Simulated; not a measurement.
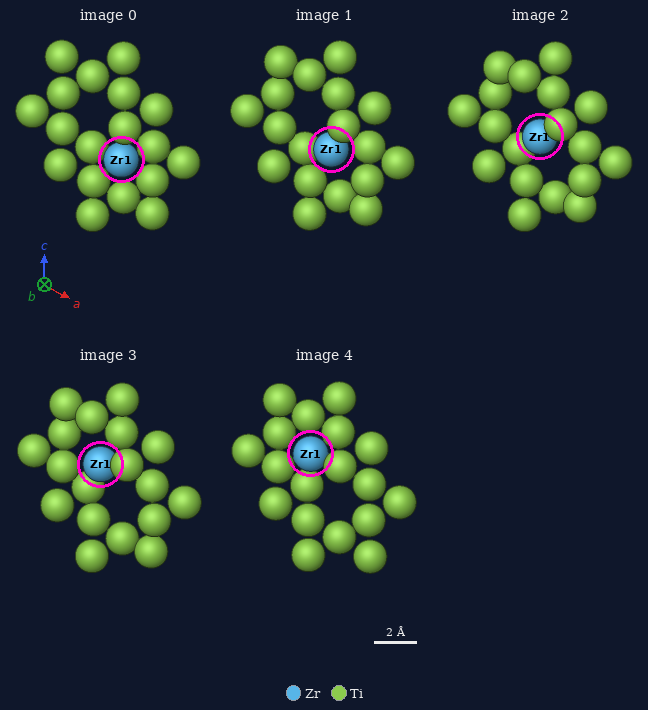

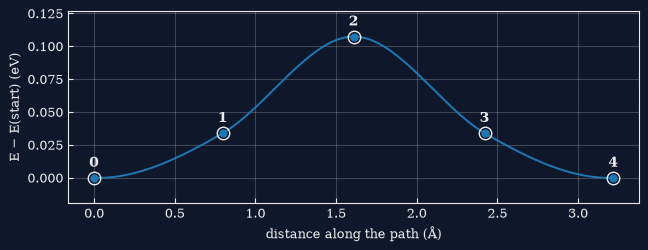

NEB run on a defect cell of composition ZrTi$_{14}$ (15 atoms in the cell). Images are numbered from 0 (start) to 4 (end). The picture is a spheres-only view of the atoms within 4.3 Å of the middle of the path, seen along the b axis. The moving atom is ringed, with any periodic copies.

Theory: DFT PBE, scalar-relativistic, plane waves, PAW. Run with plane-wave cutoff 420 eV; k-point mesh 4 × 4 × 4; Gaussian smearing 0.1 eV; 3 movable images; climbing image.

### Describe the mechanism and the energy profile.

The Zr atom travels furthest, 2.56 Å from end to end, along [−1 0 1], on a straight line. At the highest image its nearest neighbour (Ti) is 2.86 Å away, against 2.91 Å at the start, and the surrounding atoms stand up to 0.50 Å off the mean of their end positions. The barrier is about 0.107 eV in both directions, with image 2 at the top; the ends have the same energy. The band converged in 9 iterations, with a climbing image at the top.

Limits of the set-up: the periodic images lie only 7.1 Å apart, so the values are limited by the cell's size.

Cost: 4.5 min on 4 threads of AMD EPYC 9R45 96-Core Processor (Zen 5), on a shared host, peak memory 3.2 GiB.
